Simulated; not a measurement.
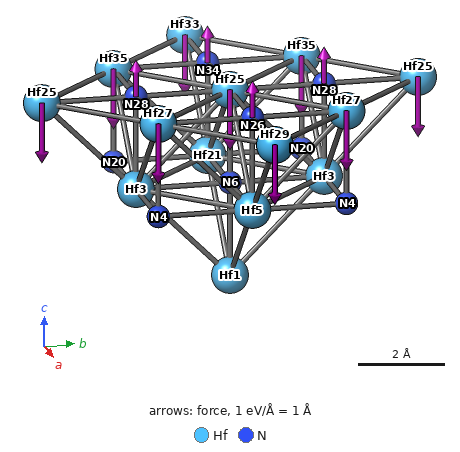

Starting geometry of a slab of composition HfN (cut from the Fm-3m phase) with the computed forces as purple arrows. Style: ball-and-stick. Shown: the atoms within 5.0 Å of the atom that moves most (axes of the 1 × 2 repeat of the cell, outlined in the plane, without the vacuum (origin shifted)), from a free direction.

Case: flat (0 0 1) slab. 12 atoms are held fixed.

Theory: DFT PBEsol, scalar-relativistic, plane waves, PAW. (plane-wave cutoff 420 eV; k-point mesh 3 × 8 × 1; occupations gaussian; smearing width 0.1 eV; no spin polarisation; dipole correction; atoms relaxed in a fixed cell; force threshold 0.02 eV/Å; at most 45 steps)

Is this structure relaxed? If not, where do the atoms go?

It isn't relaxed: the largest force vector, on Hf atoms, is 1.48 eV/Å. The final displacements follow the starting forces only in part (cosine between the two patterns 0.84). The largest moves, 0.17 Å, are those of Hf25, Hf27, Hf29, Hf31, Hf33 and Hf35. Hf25 goes along the normal (−c). By element the largest moves are Hf 0.17 Å, N 0.10 Å. The cell doesn't change. Among the contacts that change: Hf1–N6 2.251 → 2.153 Å, Hf21–Hf25 3.183 → 3.087 Å, Hf21–N34 2.251 → 2.334 Å, N20–Hf35 2.251 → 2.180 Å. Bond angles that change, for instance: Hf25–N28–Hf25 180.0° → 168.7°, Hf3–N28–Hf25 90.0° → 84.4°, Hf3–N6–Hf3 180.0° → 176.5°. The energy falls by 1.002 eV per cell of the calculation in 4 geometry steps. Largest force component left free by the constraints: 1.5 eV/Å at the start, 0.0051 eV/Å at the end.

Time and hardware: the PBEsol relaxation behind this (36 atoms in its input) took 5.8 min of wall time on 4 threads of Intel Xeon 6975P-C (Granite Rapids), with a peak memory of 7.5 GiB. The command was `dft run input.yaml --threads 4 --pin off --max-ram 11264MiB --backend cpu --events-out ev --progress --plain --runs-dir out`. The host was shared with other jobs. The program was a development build.
